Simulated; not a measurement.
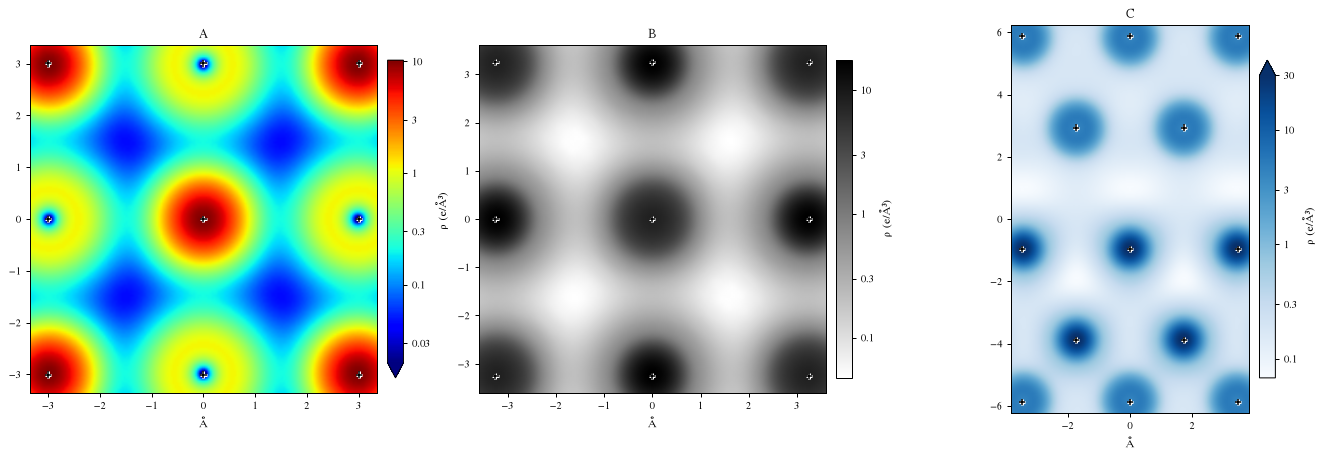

The valence electron density of 3 systems, each on a plane through atoms (crosses mark nuclei in the plane).

Level of theory: DFT PBE, scalar-relativistic, plane waves, PAW.

System 1: BiTe, the (100) plane of the conventional cell. Space group Fm-3m; computed without spin polarisation.

System 2: PbS, the (010) plane of the conventional cell. Space group Fm-3m.

```
Pb S
1.0
     6.00902    0.00000    0.00000
     0.00000    6.00902    0.00000
     0.00000    0.00000    6.00902
Pb S
4 4
Cartesian
  0.0000 0.0000 0.0000
  3.0045 3.0045 0.0000
  3.0045 0.0000 3.0045
  0.0000 3.0045 3.0045
  3.0045 0.0000 0.0000
  0.0000 3.0045 0.0000
  0.0000 0.0000 3.0045
  3.0045 3.0045 3.0045
```

System 3: NbAs, the (010) plane of the conventional cell. Space group I4₁md.

```yaml
crystal:
  lattice:
    - [3.47348, 0.00000, 0.00000]
    - [0.00000, 3.47348, 0.00000]
    - [0.00000, 0.00000, 11.74916]
  atoms:
    - { symbol: Nb, position: [0.50000, 0.50000, 0.24890] }
    - { symbol: Nb, position: [0.00000, 0.00000, 0.74890] }
    - { symbol: Nb, position: [0.50000, 0.00000, 0.49890] }
    - { symbol: Nb, position: [0.00000, 0.50000, 0.99890] }
    - { symbol: As, position: [0.00000, 0.00000, 0.16710] }
    - { symbol: As, position: [0.50000, 0.50000, 0.66710] }
    - { symbol: As, position: [0.00000, 0.50000, 0.41710] }
    - { symbol: As, position: [0.50000, 0.00000, 0.91710] }
```

Which map belongs to which system?

Answer. Panel A is system 2, PbS: the plane holds Pb and S. Pb–S (3.00 Å): ρ is about 0.21 e/Å³ halfway. Panel B is system 1, BiTe: the plane holds Bi and Te. Bi–Te (3.25 Å): ρ is about 0.21 e/Å³ halfway. Panel C is system 3, NbAs: the plane holds Nb and As. Nb–As (2.63 Å): the density is about 0.39 e/Å³ at the midpoint.

Cost: 3 timed runs behind this (PBE cell relaxation; inputs of 2 to 4 atoms) took 2.5 s to 12 min of wall time each, on 1 to 2 threads of various AMD EPYC, Arm Neoverse and Intel Xeon processors. Launch command of the longest: `dft run input.yaml --threads 1 --pin off --max-ram 2560MiB --backend cpu --events-out ev --progress --plain --runs-dir out`. The hosts were shared, so the times are rough. The program was a development build.
